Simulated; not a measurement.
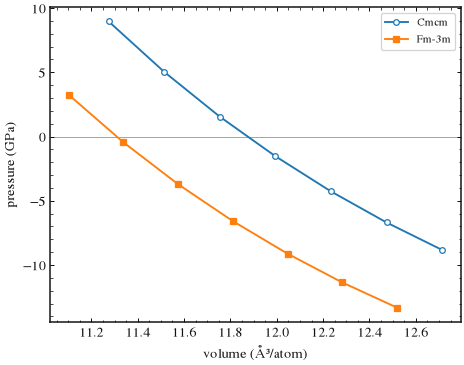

Plotted: pressure against volume, with one curve for each structure, for Cu.

Method: plane-wave DFT, no spin polarisation; energies at scaled volumes of the given cell, shape and fractions fixed, counted from the fit's minimum, third-order Birch-Murnaghan fit. Level: PBEsol.

| setting | value |
| --- | --- |
| occupations | Fermi–Dirac |
| smearing width | 0.05 eV |
| potentials | built-in PAW |
| wave cutoff | 420 eV |
| density cutoff | 1680 eV |

Settings that differ: Cmcm: k mesh 11×11×11; Fm-3m: k mesh 13×13×13.

Tabulate the plotted points.

Cmcm:
```json
{"volume (Å³/atom)": "11.27", "pressure (GPa)": "8.97"}
{"volume (Å³/atom)": "11.51", "pressure (GPa)": "5.04"}
{"volume (Å³/atom)": "11.75", "pressure (GPa)": "1.55"}
{"volume (Å³/atom)": "11.99", "pressure (GPa)": "-1.53"}
{"volume (Å³/atom)": "12.23", "pressure (GPa)": "-4.27"}
{"volume (Å³/atom)": "12.47", "pressure (GPa)": "-6.69"}
{"volume (Å³/atom)": "12.71", "pressure (GPa)": "-8.83"}
```

Fm-3m:
```json
{"volume (Å³/atom)": "11.10", "pressure (GPa)": "3.26"}
{"volume (Å³/atom)": "11.34", "pressure (GPa)": "-0.44"}
{"volume (Å³/atom)": "11.57", "pressure (GPa)": "-3.71"}
{"volume (Å³/atom)": "11.81", "pressure (GPa)": "-6.58"}
{"volume (Å³/atom)": "12.05", "pressure (GPa)": "-9.12"}
{"volume (Å³/atom)": "12.28", "pressure (GPa)": "-11.36"}
{"volume (Å³/atom)": "12.52", "pressure (GPa)": "-13.32"}
```

Caveats: the atomic fractions, and in a volume scan the shape, are frozen while scaling, which makes layered, chain and framework solids too stiff.

Timing: of two timed runs behind this (PBEsol equation of state), the shorter needed 14 s of wall time and the longer 36 s, on one thread of Intel Xeon at 2.3 GHz. The hosts were shared, so the times are rough. The program was a development build.
